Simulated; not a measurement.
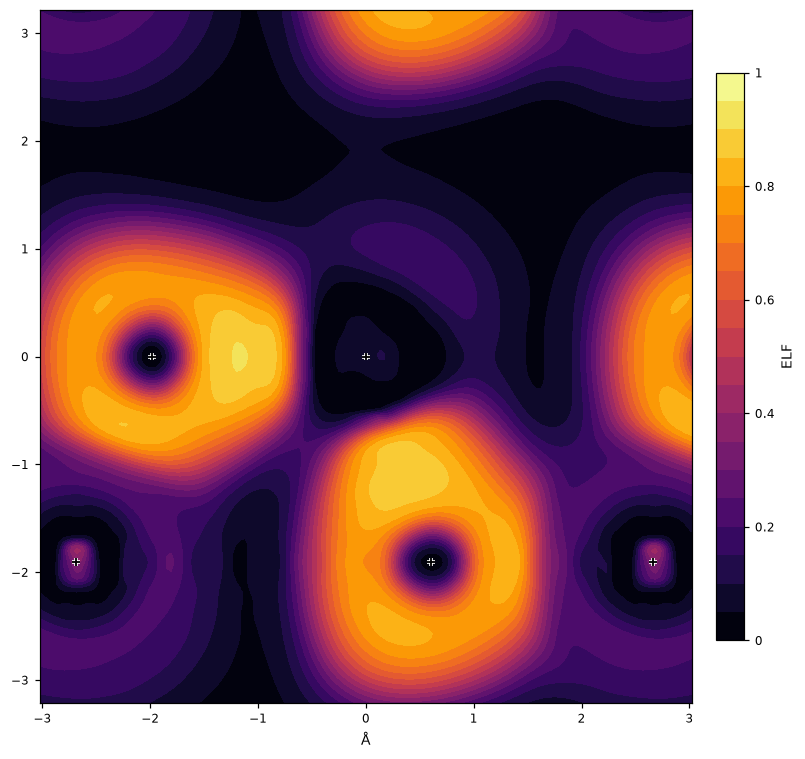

The ELF on a plane through atoms (crosses mark nuclei in the plane).

Computed with DFT LDA, scalar-relativistic, plane waves, PAW.

Candidates:
A. AlGaN2, a = 3.30 Å, b = 3.30 Å, c = 5.35 Å, α = 90.00°, β = 90.00°, γ = 120.00°. Space group P3m1; a structure from a database of computed crystals, not necessarily the ambient phase; changed on purpose from its base cell (strain +0.050 along x and y, +0.050 along z, atoms carried along); computed pressure about −25 GPa in this cell.
B. SiO2, a = 4.85 Å, b = 4.85 Å, c = 6.69 Å, α = 90.00°, β = 90.00°, γ = 90.00°. Space group P4₃2₁2; changed on purpose from its base cell (volume × 0.94, shape and atoms relaxed).

Which system is this?

Candidate A: AlGaN2 on the (110) plane of the conventional cell, which holds Al, Ga and N. Al–N (1.99 Å): the ELF peaks at about 0.90 between the atoms: a polar covalent bond. Ga–N (2.03 Å): the ELF peaks at about 0.85 in the valence shell of N, 0.7 Å from its nucleus, and is about 0.45 at the midpoint.

Wall times: LDA single point (4 atoms), 29 s on one thread; LDA fixed-volume relaxation (12 atoms), 3.9 min on 2 threads. They ran on AMD EPYC (Zen 3). Each time covers all that its run computed. The hosts were shared, and the program was a development build.
